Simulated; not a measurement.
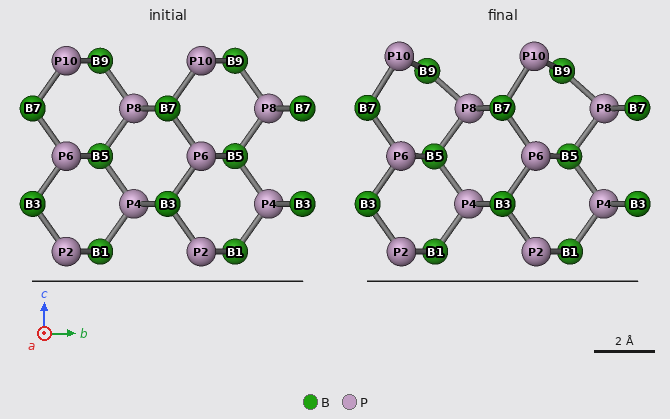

The structure of a slab of composition BP (cut from the F-43m phase) before (left) and after (right) a constrained relaxation, at one scale.

A ball-and-stick model of the 2 × 2 repeat of the cell, outlined in the plane, without the vacuum, seen along the a axis.

Case: clean slab, lower half held. The slab is the (1 1 0) face of BP. 4 atoms are held fixed.

Computed with an electronic-structure code, DFT r2SCAN, scalar-relativistic, plane waves, PAW. Settings: plane-wave cutoff 500 eV; k-point mesh 8 × 6 × 1; occupations gaussian; smearing width 0.05 eV; no spin polarisation; dipole correction; atoms relaxed in a fixed cell; force threshold 0.03 eV/Å; at most 70 steps.

Question: Describe what moved and what it gained.

Answer: The atom that moves furthest is B9 (0.43 Å at 38° to the normal (−c side)). Largest moves by element: B 0.43 Å, P 0.16 Å. The cell doesn't change. Near-neighbour distances that change, for instance: B7–P10 1.964 → 2.035 Å, P8–B9 1.964 → 1.900 Å, B9–P10 1.964 → 1.921 Å, B5–P8 1.964 → 1.996 Å. Bond angles that change, for instance: B7–P10–B9 109.5° → 92.4°, B5–P8–B9 109.5° → 95.5°, P8–B9–P10 109.5° → 122.2°. The energy falls by 0.845 eV per cell of the calculation in 4 accepted moves (5 points after the start). The largest force component left free by the constraints goes from 2.6 to 0.0084 eV/Å. The line search rejected the trial step at point 3 of the run, counted from 0.

Cost: a run of the r2SCAN relaxation behind this (10 atoms in its input) took 3.1 min (wall time) on 2 threads of Arm Neoverse V1, with a peak memory of 1.2 GiB. Command: `dft run input.yaml --threads 2 --pin off --max-ram 5120MiB --backend cpu --events-out ev --progress --plain --runs-dir out`. The host was shared with other jobs. The program was a development build.
